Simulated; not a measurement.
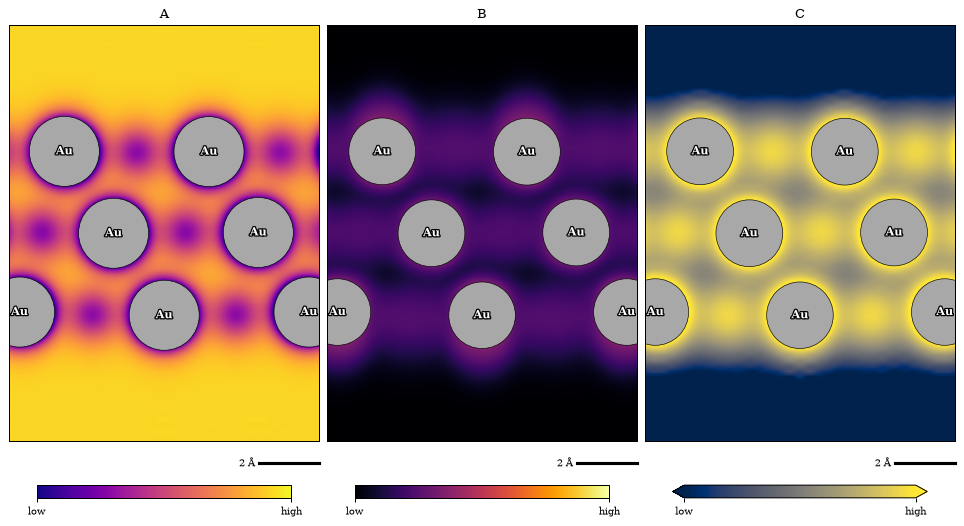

Au (slab): 3 fields on the (110) plane of the calculation cell, a cut from vacuum to vacuum, with unlabelled colour scales. Grey discs cover the atomic cores.

Level of theory: DFT PBE, scalar-relativistic, plane waves, PAW.

```cif
data_structure
_symmetry_space_group_name_H-M 'P 1'
_symmetry_Int_Tables_number 1
_cell_length_a 5.5745
_cell_length_b 5.5745
_cell_length_c 31.3428
_cell_angle_alpha 90.000
_cell_angle_beta 90.000
_cell_angle_gamma 120.000
_cell_volume 843.48
loop_
_atom_site_label
_atom_site_type_symbol
_atom_site_fract_x
_atom_site_fract_y
_atom_site_fract_z
_atom_site_occupancy
Au1 Au 0.49608 0.17536 0.58913 1
Au2 Au 0.99369 0.17014 0.58918 1
Au3 Au 0.49154 0.67293 0.58898 1
Au4 Au 0.99399 0.67254 0.59254 1
Au5 Au 0.31892 0.34793 0.67641 1
Au6 Au 0.81908 0.34795 0.67761 1
Au7 Au 0.31893 0.84806 0.67753 1
Au8 Au 0.81878 0.84771 0.67723 1
Au9 Au 0.14873 0.51809 0.76359 1
Au10 Au 0.64830 0.51814 0.76346 1
Au11 Au 0.14869 0.01852 0.76345 1
Au12 Au 0.64860 0.01821 0.76328 1
```

The panels show electron localisation function, electrostatic potential energy of an electron and valence pseudo-density in some order. Assign them.

Answer. Panel A: electrostatic potential energy of an electron (low next to the atoms, rising into the space between them). Panel B: electron localisation function. Panel C: valence pseudo-density. From the grid: Au–Au (3.15 Å): ρ at the midpoint is about 0.18 e/Å³; the ELF is about 0.15 at the midpoint (no shared electron pair shows on this line). Au–Au (3.19 Å): ρ at the midpoint is about 0.16 e/Å³; the ELF is about 0.15 at the midpoint; no shared electron pair shows on this line.

Run time: the PBE single point behind this (12 atoms in its input) took 63 s on 8 threads of Intel Xeon Platinum 8488C (Sapphire Rapids), with a peak memory of 5.9 GiB. Launch command: `dft run input.yaml --threads 8 --pin off --max-ram 20480MiB --backend cpu --events-out ev --progress --plain --runs-dir out`. The host was shared, so the time is rough. The program was a development build.
